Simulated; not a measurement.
# Run report: BaTiO3, single-point calculation (part 1 of 2)

System: BaTiO3 (slab, 20 atoms in the cell).
Method: DFT PBEsol, scalar-relativistic, plane waves, PAW, no spin polarisation.

The structure derives from an entry of the Crystallography Open Database. It belongs to a series of runs on one base structure; here: functional: pbesol. Figures and captions count atoms from 1; the log counts them from 0 in places.

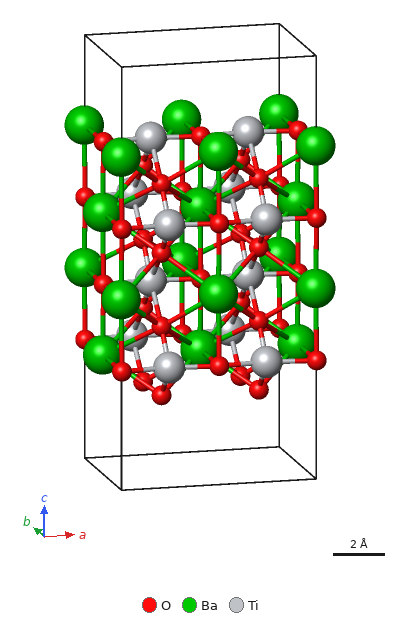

The structure (ball-and-stick view of the 2 × 1 repeat of the cell, with the vacuum cut short, seen slightly off an axis). An atom can appear more than once, as a periodic image.

**Results in brief**

| quantity | value |
| --- | --- |
| outcome | converged |
| electrons treated | 160 |
| free energy | −40098.1868 eV |
| work function, top face | 3.16 eV |
| work function, bottom face | 8.76 eV |
| Fermi energy | 1.829 eV |
| gap on the k-point mesh | none (metallic) |
| work function (upper face) | 3.16 eV |
| largest force (length of the vector) | 3.572 eV/Å |
| hardware | 2 threads of Arm Neoverse V2, 24 GiB of memory available, shared host |
| wall time | 1.8 min (CPU time 3.5 min) |
| peak memory | 1.3 GiB |

**Remarks**

The program warns: the density in the vacuum is higher than it should be, so vacuum levels may be off; the exchange-correlation potential is rough where the density is thin.

**Input**
```yaml
crystal:
  lattice:
    - [3.9723905776, 0.0, 0.0]
    - [0.0, 5.8317985777, 0.0]
    - [0.0, 0.0, 25.1654943037]
  atoms:
    - { symbol: O, position: [0.5, 0.734765332, 0.2980271283] }
    - { symbol: O, position: [0.5, 0.234765332, 0.3018849624] }
    - { symbol: Ba, position: [0.0, 0.5115969532, 0.3573870206] }
    - { symbol: Ti, position: [0.5, 0.0278060061, 0.3573870206] }
    - { symbol: O, position: [0.0, 0.9872863766, 0.3573870206] }
    - { symbol: O, position: [0.5, 0.234765332, 0.4128890787] }
    - { symbol: O, position: [0.5, 0.734765332, 0.4167469128] }
    - { symbol: Ba, position: [0.0, 0.0115969532, 0.4722489709] }
    - { symbol: Ti, position: [0.5, 0.5278060061, 0.4722489709] }
    - { symbol: O, position: [0.0, 0.4872863766, 0.4722489709] }
    - { symbol: O, position: [0.5, 0.734765332, 0.5277510291] }
    - { symbol: O, position: [0.5, 0.234765332, 0.5316088632] }
    - { symbol: Ba, position: [0.0, 0.5115969532, 0.5871109213] }
    - { symbol: Ti, position: [0.5, 0.0278060061, 0.5871109213] }
    - { symbol: O, position: [0.0, 0.9872863766, 0.5871109213] }
    - { symbol: O, position: [0.5, 0.234765332, 0.6426129794] }
    - { symbol: O, position: [0.5, 0.734765332, 0.6464708136] }
    - { symbol: Ba, position: [0.0, 0.0115969532, 0.7019728717] }
    - { symbol: Ti, position: [0.5, 0.5278060061, 0.7019728717] }
    - { symbol: O, position: [0.0, 0.4872863766, 0.7019728717] }
basis:
  ecutwfc: 420
kpoints:
  mp_grid: { grid: [7, 5, 1] }
hamiltonian:
  xc: pbesol
scf:
  occupations: { method: gaussian, width: 0.05 }
output:
  forces: true
  stress: true
  eigenvalues: true
  write_density: true
  write_potential: true
  elf: true
  volumetric_format: npy
efield:
  axis: 3
  dipole_correction: true
  ramp_width: 0.04
```

Launch command:
```bash
dft run input.yaml --threads 2 --pin off --max-ram 5120MiB --backend cpu --events-out ev --progress --plain --runs-dir out
```

**Log**
```
Engine: dft, aarch64-unknown-linux-gnu
Pseudopotentials: kind: paw
Pseudopotential: O, paw, valence charge 6, recommended cutoff 420 eV (normal), O.paw
Pseudopotential: Ba, paw, valence charge 10, recommended cutoff 420 eV (normal), Ba.paw
Pseudopotential: Ti, paw, valence charge 12, recommended cutoff 420 eV (normal), Ti.paw
Functional definition: PBEsol
  exchange = pbesol_x
  correlation = pbesol_c
Crystal: 20 atoms, lattice volume = 582.988 Å³
Basis set: ecut = 420 eV, 11443 PW (Γ), exchange–correlation on 54×80×360 points (8 copies of the dense FFT grid, shifted against one another)
Bands: 100, of which v1, the nominal top of the filled ones, is band 80 counted from 1 (79 counted from 0)
Symmetry: 2 space group operations
Space group: Pm (ITA 6), of the structure as read, at distance tolerance 8.4e-5 Å
k-points: 12 of 35 (time reversal used)
Non-local potential: O, projectors of the file, l = 0: 2, l = 1: 2, l = 2: 1
Non-local potential: Ba, projectors of the file, l = 0: 3, l = 1: 2, l = 2: 2, l = 3: 2
Non-local potential: Ti, projectors of the file, l = 0: 3, l = 1: 2, l = 2: 3, l = 3: 1
PAW form: soft (Blöchl's): semilocal exchange-correlation on the pseudo side does not see the compensation charge
PAW frozen core: O, regenerated for the run's functional, and the local potential with it (the file was generated under x = pbe(κ = 0.804, μ = 0.2195149727645171), c = pbe(β = 0.06672455060314922))
PAW frozen core: Ba, regenerated for the run's functional, and the local potential with it (the file was generated under x = pbe(κ = 0.804, μ = 0.2195149727645171), c = pbe(β = 0.06672455060314922))
PAW frozen core: Ti, regenerated for the run's functional, and the local potential with it (the file was generated under x = pbe(κ = 0.804, μ = 0.2195149727645171), c = pbe(β = 0.06672455060314922))
PAW one-centre angular grid: O, 110 points (default); XC on 64 Gauss nodes
PAW one-centre angular grid: Ba, 194 points (default); XC on 64 Gauss nodes
PAW one-centre angular grid: Ti, 590 points (default); XC on 64 Gauss nodes
Initial density: superposition of atomic densities (neutral atoms: chi_scale 0, normalization atom), corrected by the library's trained network
Initial wavefunctions: pseudopotential atomic-orbital guess
Functional: x = pbesol(κ = 0.804, μ = 0.12345679012345678), c = pbesol(β = 0.046)
SCF iter   1: F=—  HF=-40098.450898 eV  |F-HF|=—  |Δ(HF+E_count)|=         —  Δρ=2.57e-2  dr2=2.25e1  ethr=1.77e-3  p=0.683 e·Å  D=2.12e-1 V/Å  ΔV_dip=-5.34 eV  dr2_dipole=1.38e1  V_vac-E_F(+/−)=3.22/8.55 eV  ⟨swp⟩=10.2  Hψ=6560  notcnv=0  defer=25
efield: sawtooth ramp at fractional position 0.9800 (placed from the atoms, in the widest stretch of the axis that holds none; the zero of the levels goes with the place), width 0.0400; the density the first Hamiltonian is built on has a dipole p = 0.683 e·Å; the dipole correction subtracts the counter field D = 2.12e-1 V/Å, which shifts the + side's vacuum level by -5.34 eV against the − side's; the planar-averaged density in the ramp window peaks in size at 4.2e-5 e/Å³
preconditioner: auto → LDOS  [metal: Δε(μ)=0.003 eV  Ē_g=9.903 eV  σ=0.050 eV  W_gap=0.03  n_scr=114 (ndim 8)  ℏωp=16.8 eV  f_vac=0.483  D(μ)=24.51/eV (n_scr^D=208)  β→1.0]
SCF iter   2: F=—  HF=-40098.433335 eV  |F-HF|=—  |Δ(HF+E_count)|=   1.76e-2  Δρ=2.65e-2  dr2=9.50e0  ethr=1.77e-3  p=0.699 e·Å  D=2.17e-1 V/Å  ΔV_dip=-5.46 eV  dr2_dipole=5.21e0  V_vac-E_F(+/−)=3.25/8.71 eV  ⟨swp⟩=2.2  Hψ=2163  notcnv=0  defer=138
SCF iter   3: F=—  HF=-40098.172709 eV  |F-HF|=—  |Δ(HF+E_count)|=   2.61e-1  Δρ=8.24e-3  dr2=5.15e-1  ethr=1.77e-3  p=0.701 e·Å  D=2.18e-1 V/Å  ΔV_dip=-5.48 eV  dr2_dipole=1.54e-1  V_vac-E_F(+/−)=3.21/8.69 eV  ⟨swp⟩=2.1  Hψ=1466  notcnv=0  defer=138
SCF iter   4: F=—  HF=-40098.181403 eV  |F-HF|=—  |Δ(HF+E_count)|=   8.69e-3  Δρ=4.34e-3  dr2=2.61e-1  ethr=3.22e-4  p=0.704 e·Å  D=2.19e-1 V/Å  ΔV_dip=-5.50 eV  dr2_dipole=1.24e-1  V_vac-E_F(+/−)=3.19/8.70 eV  ⟨swp⟩=2.2  Hψ=1630  notcnv=0  defer=139
SCF iter   5: F=—  HF=-40098.183637 eV  |F-HF|=—  |Δ(HF+E_count)|=   2.23e-3  Δρ=1.91e-3  dr2=3.20e-2  ethr=1.63e-4  p=0.708 e·Å  D=2.20e-1 V/Å  ΔV_dip=-5.53 eV  dr2_dipole=1.05e-2  V_vac-E_F(+/−)=3.19/8.72 eV  ⟨swp⟩=2.0  Hψ=1498  notcnv=0  defer=142
SCF iter   6: F=—  HF=-40098.184850 eV  |F-HF|=—  |Δ(HF+E_count)|=   1.21e-3  Δρ=1.57e-3  dr2=1.58e-2  ethr=2.00e-5  p=0.710 e·Å  D=2.20e-1 V/Å  ΔV_dip=-5.55 eV  dr2_dipole=1.94e-4  V_vac-E_F(+/−)=3.18/8.73 eV  ⟨swp⟩=2.0  Hψ=1676  notcnv=0  defer=142
SCF iter   7: F=—  HF=-40098.186004 eV  |F-HF|=—  |Δ(HF+E_count)|=   1.15e-3  Δρ=9.78e-4  dr2=8.15e-3  ethr=9.86e-6  p=0.712 e·Å  D=2.21e-1 V/Å  ΔV_dip=-5.56 eV  dr2_dipole=4.56e-4  V_vac-E_F(+/−)=3.18/8.74 eV  ⟨swp⟩=1.4  Hψ=1100  notcnv=0  defer=142
SCF iter   8: F=—  HF=-40098.186241 eV  |F-HF|=—  |Δ(HF+E_count)|=   2.36e-4  Δρ=6.46e-4  dr2=3.35e-3  ethr=5.09e-6  p=0.715 e·Å  D=2.22e-1 V/Å  ΔV_dip=-5.58 eV  dr2_dipole=1.44e-5  V_vac-E_F(+/−)=3.17/8.75 eV  ⟨swp⟩=2.0  Hψ=1188  notcnv=0  defer=142
SCF iter   9: F=—  HF=-40098.186451 eV  |F-HF|=—  |Δ(HF+E_count)|=   2.11e-4  Δρ=3.98e-4  dr2=1.41e-3  ethr=2.09e-6  p=0.717 e·Å  D=2.22e-1 V/Å  ΔV_dip=-5.60 eV  dr2_dipole=1.86e-6  V_vac-E_F(+/−)=3.16/8.76 eV  ⟨swp⟩=2.0  Hψ=1494  notcnv=0  defer=142
SCF iter  10: F=—  HF=-40098.186696 eV  |F-HF|=—  |Δ(HF+E_count)|=   2.45e-4  Δρ=3.96e-4  dr2=1.17e-3  ethr=8.84e-7  p=0.717 e·Å  D=2.23e-1 V/Å  ΔV_dip=-5.60 eV  dr2_dipole=4.58e-6  V_vac-E_F(+/−)=3.16/8.76 eV  ⟨swp⟩=1.9  Hψ=1383  notcnv=0  defer=142
SCF iter  11: F=—  HF=-40098.186661 eV  |F-HF|=—  |Δ(HF+E_count)|=   3.53e-5  Δρ=2.92e-4  dr2=6.52e-4  ethr=7.34e-7  p=0.717 e·Å  D=2.23e-1 V/Å  ΔV_dip=-5.60 eV  dr2_dipole=1.37e-5  V_vac-E_F(+/−)=3.16/8.76 eV  ⟨swp⟩=2.0  Hψ=1382  notcnv=0  defer=142
SCF iter  12: F=—  HF=-40098.186650 eV  |F-HF|=—  |Δ(HF+E_count)|=   1.05e-5  Δρ=2.29e-4  dr2=4.44e-4  ethr=4.07e-7  p=0.717 e·Å  D=2.23e-1 V/Å  ΔV_dip=-5.60 eV  dr2_dipole=2.98e-5  V_vac-E_F(+/−)=3.16/8.76 eV  ⟨swp⟩=2.0  Hψ=1289  notcnv=0  defer=142
SCF iter  13: F=—  HF=-40098.186664 eV  |F-HF|=—  |Δ(HF+E_count)|=   1.38e-5  Δρ=1.69e-4  dr2=2.88e-4  ethr=2.77e-7  p=0.717 e·Å  D=2.23e-1 V/Å  ΔV_dip=-5.60 eV  dr2_dipole=3.80e-5  V_vac-E_F(+/−)=3.16/8.76 eV  ⟨swp⟩=1.8  Hψ=1122  notcnv=0  defer=142
SCF iter  14: F=—  HF=-40098.186667 eV  |F-HF|=—  |Δ(HF+E_count)|=   2.69e-6  Δρ=1.11e-4  dr2=1.14e-4  ethr=1.80e-7  p=0.717 e·Å  D=2.23e-1 V/Å  ΔV_dip=-5.60 eV  dr2_dipole=1.35e-5  V_vac-E_F(+/−)=3.16/8.76 eV  ⟨swp⟩=1.8  Hψ=1159  notcnv=0  defer=142
SCF iter  15: F=—  HF=-40098.186664 eV  |F-HF|=—  |Δ(HF+E_count)|=   3.26e-6  Δρ=6.01e-5  dr2=2.32e-5  ethr=7.14e-8  p=0.717 e·Å  D=2.23e-1 V/Å  ΔV_dip=-5.60 eV  dr2_dipole=1.32e-6  V_vac-E_F(+/−)=3.16/8.76 eV  ⟨swp⟩=2.0  Hψ=1309  notcnv=0  defer=142
SCF iter  16: F=—  HF=-40098.186823 eV  |F-HF|=—  |Δ(HF+E_count)|=   1.59e-4  Δρ=4.21e-5  dr2=1.91e-5  ethr=1.45e-8  p=0.717 e·Å  D=2.23e-1 V/Å  ΔV_dip=-5.60 eV  dr2_dipole=3.99e-7  V_vac-E_F(+/−)=3.16/8.76 eV  ⟨swp⟩=2.0  Hψ=1941  notcnv=0  defer=142
SCF iter  17: F=—  HF=-40098.186827 eV  |F-HF|=—  |Δ(HF+E_count)|=   4.34e-6  Δρ=2.20e-5  dr2=6.73e-6  ethr=1.20e-8  p=0.717 e·Å  D=2.23e-1 V/Å  ΔV_dip=-5.60 eV  dr2_dipole=8.99e-9  V_vac-E_F(+/−)=3.16/8.76 eV  ⟨swp⟩=1.1  Hψ=1058  notcnv=0  defer=142
SCF iter  18: F=—  HF=-40098.186829 eV  |F-HF|=—  |Δ(HF+E_count)|=   2.41e-6  Δρ=1.29e-5  dr2=2.69e-6  ethr=4.21e-9  p=0.717 e·Å  D=2.23e-1 V/Å  ΔV_dip=-5.60 eV  dr2_dipole=4.10e-10  V_vac-E_F(+/−)=3.16/8.76 eV  ⟨swp⟩=2.0  Hψ=1194  notcnv=0  defer=142
SCF iter  19: F=—  HF=-40098.186829 eV  |F-HF|=—  |Δ(HF+E_count)|=   4.11e-8  Δρ=6.47e-6  dr2=7.09e-7  ethr=1.68e-9  p=0.717 e·Å  D=2.23e-1 V/Å  ΔV_dip=-5.60 eV  dr2_dipole=6.76e-8  V_vac-E_F(+/−)=3.16/8.76 eV  ⟨swp⟩=2.0  Hψ=1354  notcnv=0  defer=142
SCF iter  20: F=—  HF=-40098.186830 eV  |F-HF|=—  |Δ(HF+E_count)|=   1.20e-7  Δρ=4.18e-6  dr2=2.46e-7  ethr=4.43e-10  p=0.717 e·Å  D=2.23e-1 V/Å  ΔV_dip=-5.60 eV  dr2_dipole=1.54e-8  V_vac-E_F(+/−)=3.16/8.76 eV  ⟨swp⟩=2.0  Hψ=1502  notcnv=0  defer=142
SCF iter  21: F=—  HF=-40098.186830 eV  |F-HF|=—  |Δ(HF+E_count)|=   2.91e-8  Δρ=3.21e-6  dr2=1.07e-7  ethr=6.25e-11  p=0.717 e·Å  D=2.23e-1 V/Å  ΔV_dip=-5.60 eV  dr2_dipole=8.71e-9  V_vac-E_F(+/−)=3.16/8.76 eV  ⟨swp⟩=22.1  Hψ=11495  notcnv=0
SCF iter  22: F=-40098.186830 eV  HF=-40098.186830 eV  |F-HF|=3.99e-8  |Δ(HF+E_count)|=   1.40e-7  Δρ=2.68e-6  dr2=5.68e-8  ethr=6.25e-11  p=0.717 e·Å  D=2.23e-1 V/Å  ΔV_dip=-5.60 eV  dr2_dipole=1.97e-10  V_vac-E_F(+/−)=3.16/8.76 eV  ⟨swp⟩=10.8  Hψ=8164  notcnv=0
WARN: efield: at this solve's end the planar-averaged density reaches 1.00e-5 e/Å³ inside the ramp window [0.9403, 0.0597] (bound 1e-5 e/Å³), and -4.94e-7 e/Å³ on another of its planes; the window's nearer edge stands 6.00 Å from this solve's nearest atom along the axis. Its work functions, free energy, forces, stress, dipole, levels and responses can be off, and this figure does not tell by how much. A short vacuum, a low `basis.ecutwfc` or `basis.ecutrho_ratio` and negative occupations (`scf.occupations.method`) can put density there. See the manual's quickstart, § The vacuum guard
SCF 1 converged in 22 iterations: F = -40098.186830 eV  dr2 = 5.68e-8
  greatest PAW one-centre occupation: 0.999 electrons in one spin orbital (limit 2), on the Ti atom at site 8 (counted from 0), in its partial waves of l = 0
```

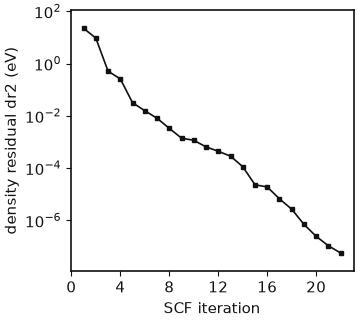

Convergence of the self-consistent field: density residual dr2 against the SCF iteration. The residual falls at every step.

```
WARN: The output density's exchange-correlation potential varies sharply where the density is thin. Do not read a vacuum level from v_tot or v_xc, or from such a field of the output density. On a cell that repeats whose density bears no net charge and no dipole along the vacuum's axis use v_es (v_loc + v_h of the components); under efield.dipole_correction with no amplitude use v_es + v_field, which holds any external_charges[].barrier, or the levels of the report's work_function block, which leave it out; under a non-zero efield.amplitude the vacuum is tilted and has no level; on a cell that repeats and bears such a dipole with no correction it is tilted too, and efield.dipole_correction with no amplitude gives each side of its ramp a level where efield: is served; in a cell that repeats whose density bears a net charge (total_charge, or a fill off its count) it is curved and has none; of a slab under crystal.periodic whose density bears no net charge use v_es, which has a level on each side, short of where the two are joined; of another it falls or rises all the way out and has none; of a slab beside external_charges read slab_vacuum_level instead, which it has where they leave it neutral. The grid or the basis barely resolves most such structure, and the values can differ between equally converged runs; as a rule a tighter scf.convergence.dr2_threshold does not remove it. Where the density itself ripples (under the LDA too) a higher basis.ecutwfc lessens it. The files hold the spikes' plane waves up to the density's cutoff. Files: v_tot_of_output_density and the like, and their columns of v_z.tsv (output.write_potential); v_xc_of_output_density and the like, and their columns of v_comp_z.tsv (output.write_potential_components). Measured: with its Gaussian average of σ = 0.25 Å subtracted twice, the exchange-correlation potential is over 0.1 eV at 288 of the grid points where the equally averaged density (valence and model cores) is under 1e-3 e/Å³, and 0.272 eV at the most among them, at an averaged density of 4.5e-7 e/Å³. The input density's (outcome.potential() and, of a run that writes arrays, v_tot and v_xc) is over 0.1 eV, so measured, at 421 points of its own thin density, 0.263 eV at the most. See output.write_potential in the manual, Limitations
SCF converged after 22 iterations
Free energy (F): -40098.186830 eV
Harris-Foulkes:  -40098.186830 eV  (|F-HF|=3.99e-8)
Internal energy: -40098.149521 eV  (E = F + TS)
E sigma→0 (E₀):  -40098.168175 eV
Entropy (-TS):   -0.037308 eV (-1.865 meV/atom)
Fermi energy:    1.829472 eV
Dipole field:    D = 0.222535 V/Å  (p = 0.716962 e·Å, saw-weighted, corrected)
Work function:   Φ+ = 3.1622 eV   Φ− = 8.7626 eV
Levels:          The Fermi level and band energies are counted from a zero that moves with the ramp; work functions are not
```
